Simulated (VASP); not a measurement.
Input of the run:

POSCAR:
```
Ca3BiN
1.0
    4.8884000000      0.0000000000      0.0000000000
    0.0000000000      4.8884000000      0.0000000000
    0.0000000000      0.0000000000      4.8884000000
Ca Bi N
3 1 1
Direct
    0.0000000000      0.5000000000      0.5000000000
    0.5000000000      0.0000000000      0.5000000000
    0.5000000000      0.5000000000      0.0000000000
    0.0000000000      0.0000000000      0.0000000000
    0.5000000000      0.5000000000      0.5000000000
```

INCAR.step1:
```
SYSTEM = Ca3BiN
PREC = Accurate
ENCUT = 520
EDIFF = 1E-7
ISMEAR = -1
SIGMA = 0.01
LREAL = .False.
LASPH = .True.
NELM = 100
ALGO = Fast
ISIF = 2
LWAVE = .False.
LCHARG = .True.
GGA = PE
NBANDS = 33
```

KPOINTS.step1:
```
regular mesh
0
Gamma
  5 5 5
  0 0 0
```

INCAR.step2:
```
SYSTEM = Ca3BiN
PREC = Accurate
ENCUT = 520
EDIFF = 1E-7
ISMEAR = -5
SIGMA = 0.01
LREAL = .False.
LASPH = .True.
NELM = 100
ALGO = Fast
ISIF = 2
LWAVE = .False.
LCHARG = .False.
GGA = PE
LORBIT = 10
NBANDS = 33
NEDOS = 2001
ICHARG = 11
```

KPOINTS.step2:
```
regular mesh
0
Gamma
  8 8 8
  0 0 0
```

System: cubic antiperovskite-type Ca$_{3}$BiN, space group Pm-3m, 5 atoms in the cell.

VASP; PBE, VASP PAW PBE potentials, release 64 (Ca_sv, Bi_d, N), no spin polarisation, no spin-orbit coupling, 5×5×5 k mesh in the self-consistent step, 520 eV cutoff, Fermi-Dirac smearing of 0.01 eV.

What does the calculation give for the electronic structure?

There is a gap; over the k points computed it is 0.36 eV. By projected weight, the top eV of the valence band is N p (52 %), Bi p (28 %) and Ca d (16 %).

The density of states was taken on a 8×8×8 mesh with the tetrahedron method. Spin-orbit coupling is left out, which matters for Bi and can close so small a gap.

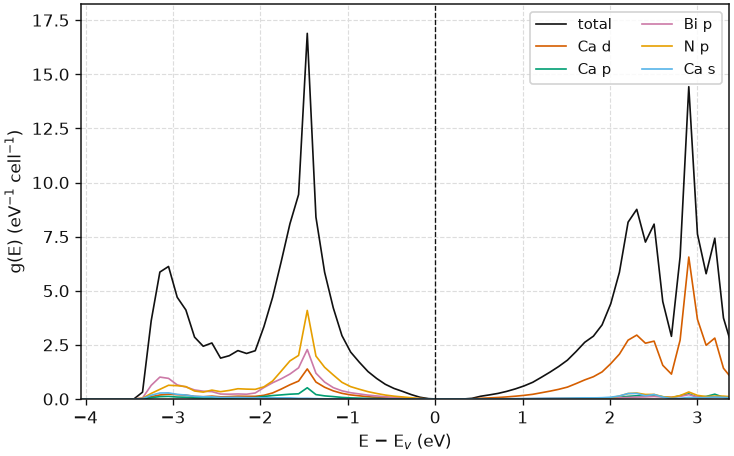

Density of states. Energies are counted from the top of the valence band. The partial curves are projected inside the PAW spheres; the rest of the total lies in parts that aren't drawn and between the spheres.

The VASP run behind this (5 atoms in its input) took 3.3 min of wall time on one MPI rank of Intel Xeon 6975P-C (Granite Rapids). Launch command: `mpirun -np 1 vasp_std > vasp.out`. The host was shared, so the time is rough.
